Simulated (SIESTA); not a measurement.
**A series of single points on TaAs**

System: TaAs (I4₁md, 4 atoms in the cell).
Method: Kohn-Sham DFT of a periodic cell, PBEsol, PseudoDojo 0.4 standard, converted to PSML, no spin polarisation (SIESTA 5.4.2).

The 7 runs differ only in the geometry, by an even scaling of the cell at fixed fractional positions. The structure derives from a Materials Project entry.

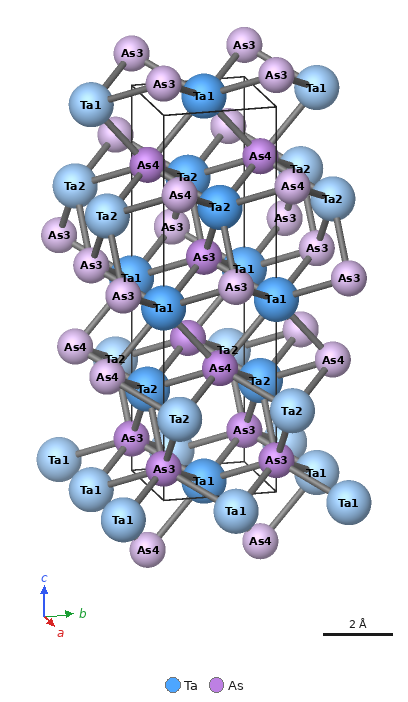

Figure 1. The structure of run 4 (ball-and-stick view of the cell 2 times as large as that of the calculation, set on its symmetry axes, seen slightly off an axis; neighbours outside the cell are drawn fainter; atoms are numbered from 1 in the order of the input). An atom can appear more than once, as a periodic image.

### Input of run 4
```
SystemName                      TaAs
SystemLabel                     TaAs
NumberOfSpecies                 2
NumberOfAtoms                   4
%block ChemicalSpeciesLabel
  1  73 Ta
  2  33 As
%endblock ChemicalSpeciesLabel

LatticeConstant                 1.0 Ang
%block LatticeVectors
    -1.7218133622     1.7218133622     5.8679415361
     1.7218133622    -1.7218133622     5.8679415361
     1.7218133622     1.7218133622    -5.8679415361
%endblock LatticeVectors
AtomicCoordinatesFormat         Fractional
%block AtomicCoordinatesAndAtomicSpecies
     0.4999673000     0.4999673000     0.0000000000  1  Ta
     0.2499673000     0.7499673000     0.5000000000  1  Ta
     0.0826321200     0.0826321200     0.0000000000  2  As
     0.8326321200     0.3326321200     0.5000000000  2  As
%endblock AtomicCoordinatesAndAtomicSpecies

%block kgrid.MonkhorstPack
   11   0   0  0.0
    0  11   0  0.0
    0   0  11  0.0
%endblock kgrid.MonkhorstPack
XC.Functional                   GGA
XC.Authors                      PBEsol
PAO.BasisSize                   DZP
PAO.EnergyShift                 0.003 Ry
Mesh.Cutoff                     800 Ry
OccupationFunction              FD
ElectronicTemperature           0.05 eV
MaxSCFIterations                120
SCF.MustConverge                false
SCF.Mixer.Method                Pulay
SCF.Mixer.Weight                0.25
SCF.Mixer.History               8
SCF.DM.Tolerance                5.0e-05
SCF.H.Tolerance                 1.0e-03 eV
WriteForces                     true
Charge.Mulliken                 end
%block PAO.Basis
  Ta 5
  n=5 0 2
    3.138 0.000
  n=6 0 2
    7.687 0.000
  n=5 1 2
    3.782 0.000
  n=6 1 1
    7.687
  n=5 2 2
    7.138 0.000
  As 4
  n=4 0 2
    5.501 0.000
  n=4 1 2
    7.312 0.000
  n=3 2 2
    2.890 0.000
  n=4 2 1
    7.312
%endblock PAO.Basis
```

Command:
```bash
siesta TaAs.fdf > TaAs.out 2>&1
```

Lattice vectors (Å) and fractional positions of run 4:
```
  -1.721813    1.721813    5.867942
   1.721813   -1.721813    5.867942
   1.721813    1.721813   -5.867942
Ta  0.499967  0.499967 -0.000000
Ta  0.249967  0.749967  0.500000
As  0.082632  0.082632  0.000000
As  0.832632  0.332632  0.500000
```

Run 2 differs from it as follows:
```diff
-    -1.7218133622     1.7218133622     5.8679415361
-     1.7218133622    -1.7218133622     5.8679415361
-     1.7218133622     1.7218133622    -5.8679415361
+    -1.6985427614     1.6985427614     5.7886353071
+     1.6985427614    -1.6985427614     5.7886353071
+     1.6985427614     1.6985427614    -5.7886353071
```

### Results, with one run withheld

| run | volume per atom (Å³) | free energy per atom, from the lowest run given (meV) | pressure (GPa) |
| --- | --- | --- | --- |
| 1 | 16.353 | 29.69 | 11.44 |
| 2 | 16.700 | ? | ? |
| 3 | 17.048 | 0.64 | 2.29 |
| 4 | 17.396 | 0.00 | −1.60 |
| 5 | 17.744 | 7.35 | −5.08 |
| 6 | 18.092 | 21.87 | −8.21 |
| 7 | 18.440 | 42.81 | −11.00 |

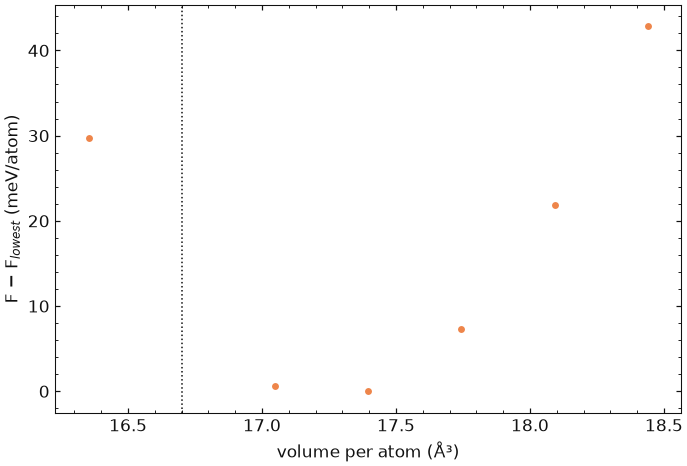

Figure 2. Free energy per atom of the runs given; the dotted line marks run 2.

Fit the runs given and predict run 2.

A cubic polynomial in V^(−2/3) (the Birch–Murnaghan form), fitted to the 6 runs given, misses them by under 0.01 meV per atom. With x = V^(−2/3) − 0.14842 Å⁻², it reads F = 1.2135 − 2845.4 x + 1.0246e+06 x² + 1.5791e+06 x³ (meV per atom). At run 2 it gives 10.21 meV per atom, and the run itself gives 10.20. The slope of the fit gives a pressure −dF/dV of 6.62 GPa there, and the run prints 6.61 GPa. The fit has its minimum at 17.247 Å³ per atom, where V d²F/dV² gives 191 GPa. Cell shape and fractional positions are held, so this is the stiffness under even scaling; the relaxed bulk modulus wasn't computed.

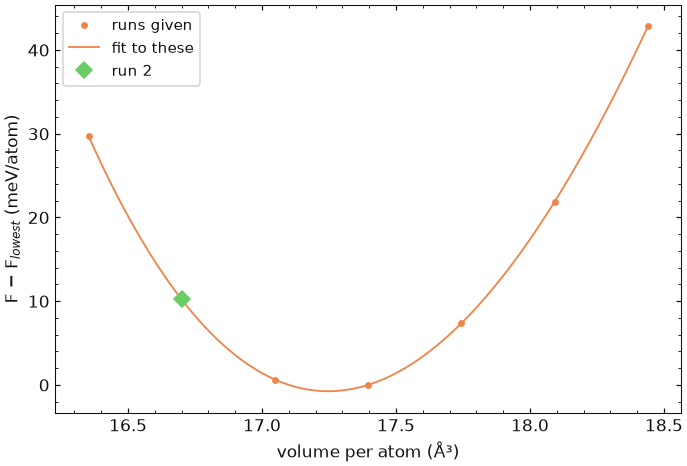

Figure 3. The fit and the withheld run.

### Some lines of the output (run 2)
```
[...]
outcell: Cell volume (Ang**3)        :     66.8020
stepf: Fermi-Dirac step function
siesta: Etot    =     -9304.980088
siesta: FreeEng =     -9304.983022
        iscf     Eharris(eV)        E_KS(eV)     FreeEng(eV)     dDmax    Ef(eV) dHmax(eV)
siesta: E_KS(eV) =            -9307.7479
siesta: E_KS - E_eggbox =     -9307.7479
siesta: Etot    =     -9307.747912
siesta: FreeEng =     -9307.752468
siesta:         Fermi =      -4.394555
siesta: Cell volume =         66.801952 Ang**3
    Orbital volume contribution        =           4.285602 eV
```

Notes: Points of doubt noted for this run: mulliken charges of long orbitals. Spin–orbit coupling is left out, which matters for Ta. With a small basis of atomic orbitals these values can differ much from converged plane-wave results.

Time and hardware: 7 timed runs behind this (PBEsol single point; inputs of 4 atoms) took 4.6 to 5.4 min of wall time each (median 5.1 min), on one thread of Arm Neoverse V1. Launch command of the longest: `siesta < TaAs.fdf > TaAs.out 2>&1`. The hosts were shared with other jobs, which can slow a run.
